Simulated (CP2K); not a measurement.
**MgO: 6 runs along one coordinate**

System: MgO (P-6m2, 2 atoms in the cell).
Method: Kohn-Sham DFT of a periodic cell, LDA, GTH-PADE with UZH-TZVP basis, no spin polarisation (CP2K 2026.2).

The 6 runs differ only in the geometry, by an even scaling of the cell at fixed fractional positions. The structure derives from a Materials Project entry.

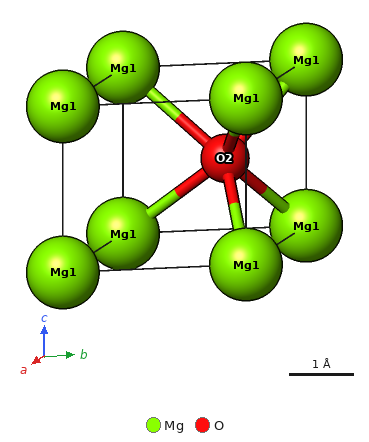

Figure 1. The structure of run 4 (ball-and-stick view of the cell of the calculation, seen at an oblique angle; atoms are numbered from 1 in the order of the input).

## Input of run 4
```
&GLOBAL
  PROJECT mgo_eos
  RUN_TYPE ENERGY_FORCE
  PRINT_LEVEL LOW
&END GLOBAL
&FORCE_EVAL
  METHOD QS
  STRESS_TENSOR ANALYTICAL
  &DFT
    BASIS_SET_FILE_NAME BASIS_MOLOPT_UZH
    POTENTIAL_FILE_NAME GTH_POTENTIALS
    WFN_RESTART_FILE_NAME previous-RESTART.kp
    &MGRID
      CUTOFF 1400
      REL_CUTOFF 60
      NGRIDS 5
    &END MGRID
    &QS
      METHOD GPW
      EPS_DEFAULT 1.0E-10
    &END QS
    &KPOINTS
      SCHEME MONKHORST-PACK 10 10 10
      GAMMA_CENTERED T
      SYMMETRY T
      SYMMETRY_BACKEND SPGLIB
    &END KPOINTS
    &SCF
      SCF_GUESS RESTART
      EPS_SCF 1.0E-6
      MAX_SCF 100
      ADDED_MOS 10
      CHOLESKY OFF
      EPS_EIGVAL 1.0E-7
      &DIAGONALIZATION ON
        ALGORITHM STANDARD
      &END DIAGONALIZATION
      &MIXING ON
        METHOD BROYDEN_MIXING
        ALPHA 0.4
        BETA 1.5
        NBUFFER 8
      &END MIXING
      &SMEAR ON
        METHOD GAUSSIAN
        SIGMA [eV] 0.05
      &END SMEAR
    &END SCF
    &XC
      &XC_FUNCTIONAL
        &LDA_X
        &END LDA_X
        &LDA_C_PW
        &END LDA_C_PW
      &END XC_FUNCTIONAL
    &END XC
    &PRINT
      &KPOINTS ON
      &END KPOINTS
      &MULLIKEN ON
      &END MULLIKEN
      &MO ON
        ENERGIES T
        OCCUPATION_NUMBERS T
        &EACH
          QS_SCF 0
        &END EACH
        ADD_LAST NUMERIC
      &END MO
    &END PRINT
  &END DFT
  &SUBSYS
    &CELL
      A 2.9574785625 0.0000000000 0.0000000000
      B -1.4787392813 2.5612515663 0.0000000000
      C 0.0000000000 0.0000000000 2.6974267424
      PERIODIC XYZ
    &END CELL
    &COORD
      SCALED
      Mg  0.0000000000 0.0000000000 0.0000000000
      O   0.3333333333 0.6666666667 0.5000000000
    &END COORD
    &KIND Mg
      BASIS_SET TZVP-MOLOPT-PBE-GTH-q10
      POTENTIAL GTH-PADE-q10
    &END KIND
    &KIND O
      BASIS_SET TZVP-MOLOPT-PBE-GTH-q6
      POTENTIAL GTH-PADE-q6
    &END KIND
    &PRINT
      &ATOMIC_COORDINATES ON
      &END ATOMIC_COORDINATES
      &CELL ON
      &END CELL
      &SYMMETRY ON
      &END SYMMETRY
    &END PRINT
  &END SUBSYS
  &PRINT
    &FORCES ON
    &END FORCES
    &STRESS_TENSOR ON
    &END STRESS_TENSOR
  &END PRINT
&END FORCE_EVAL
```

Command:
```bash
OMP_NUM_THREADS=1 cp2k.psmp -i mgo_eos.inp -o mgo_eos.out
```

Run 3 differs from it as follows:
```diff
-      A 2.9574785625 0.0000000000 0.0000000000
-      B -1.4787392813 2.5612515663 0.0000000000
-      C 0.0000000000 0.0000000000 2.6974267424
+      A 2.9183020482 0.0000000000 0.0000000000
+      B -1.4591510241 2.5273237096 0.0000000000
+      C 0.0000000000 0.0000000000 2.6616950286
```

## Results, with one run withheld

| run | volume per atom (Å³) | free energy per atom, from the lowest run given (meV) | pressure (GPa) | gap on the mesh (eV) |
| --- | --- | --- | --- | --- |
| 1 | 9.415 | 1.86 | 3.20 | 3.42 |
| 2 | 9.615 | 0.00 | −0.18 | 3.25 |
| 3 | 9.816 | ? | ? | ? |
| 4 | 10.216 | 17.00 | −8.39 | 2.79 |
| 5 | 10.417 | 28.89 | −10.59 | 2.64 |
| 6 | 10.617 | 43.38 | −12.57 | 2.51 |

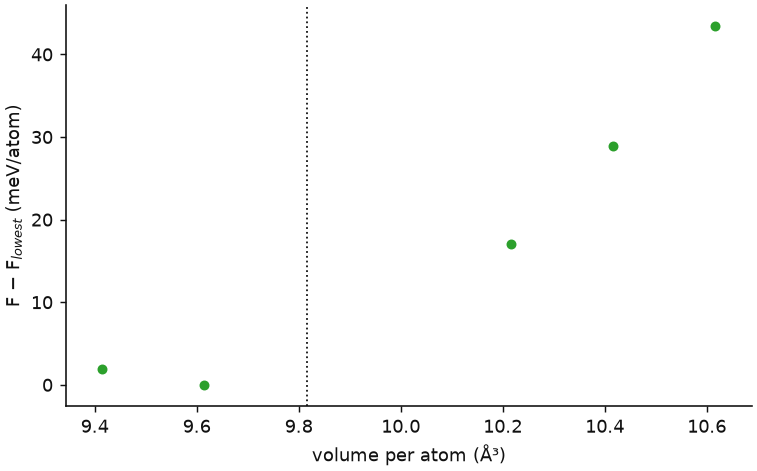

Figure 2. Free energy per atom of the runs given; the dotted line marks run 3.

What should run 3 give?

A cubic polynomial in V^(−2/3) (the Birch–Murnaghan form), fitted to the 5 runs given, misses them by at most 0.03 meV per atom. With x = V^(−2/3) − 0.21490 Å⁻², it reads F = 8.8193 − 2732.6 x + 2.1049e+05 x² + 1.8422e+05 x³ (meV per atom). At run 3 it gives 2.20 meV per atom, and the run itself gives 2.16. The slope of the fit gives a pressure −dF/dV of −3.25 GPa there, and the run prints −3.21 GPa. The fit has its minimum at 9.603 Å³ per atom, where V d²F/dV² gives 156 GPa. Cell shape and fractional positions are held, so this is the stiffness under even scaling; the relaxed bulk modulus wasn't computed. The gap on the mesh goes, without turning, from 3.42 eV in run 1 to 2.51 eV in run 6; run 3 has 3.09 eV. These are gaps of this functional on this mesh, which can miss the band edges; they aren't the measured gap.

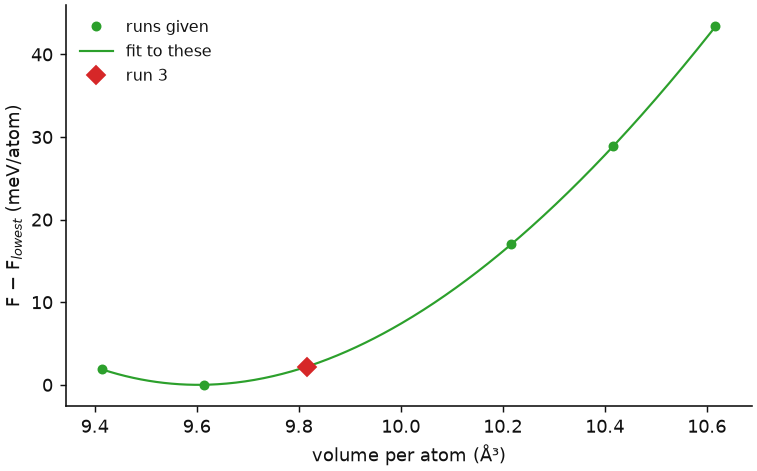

Figure 3. The fit and the withheld run.

## Some lines of the output (run 3)
```
[...]
 MO| Band gap:            0.308358 a.u.          8.390849 eV
 MO| Band gap:            0.347922 a.u.          9.467441 eV
 MO| Band gap:            0.356379 a.u.          9.697556 eV
 MO| Band gap:            0.329323 a.u.          8.961341 eV
 MO| Band gap:            0.312358 a.u.          8.499688 eV
 MO| Band gap:            0.292062 a.u.          7.947403 eV
 MO| Band gap:            0.334702 a.u.          9.107695 eV
 MO| Band gap:            0.373347 a.u.         10.159279 eV
 MO| Band gap:            0.364520 a.u.          9.919104 eV
 MO| Band gap:            0.345598 a.u.          9.404190 eV
 MO| Band gap:            0.333994 a.u.          9.088451 eV
 MO| Band gap:            0.317791 a.u.          8.647543 eV
 MO| Band gap:            0.275417 a.u.          7.494477 eV
 MO| Band gap:            0.309769 a.u.          8.429243 eV
```

Cost: 6 timed runs behind this (LDA single point; inputs of 2 atoms) needed 47 to 50 s of wall time each (median 48 s), on one thread of Intel Xeon Platinum 8259CL (Skylake/Cascade Lake). The hosts were shared with other jobs, which can slow a run.
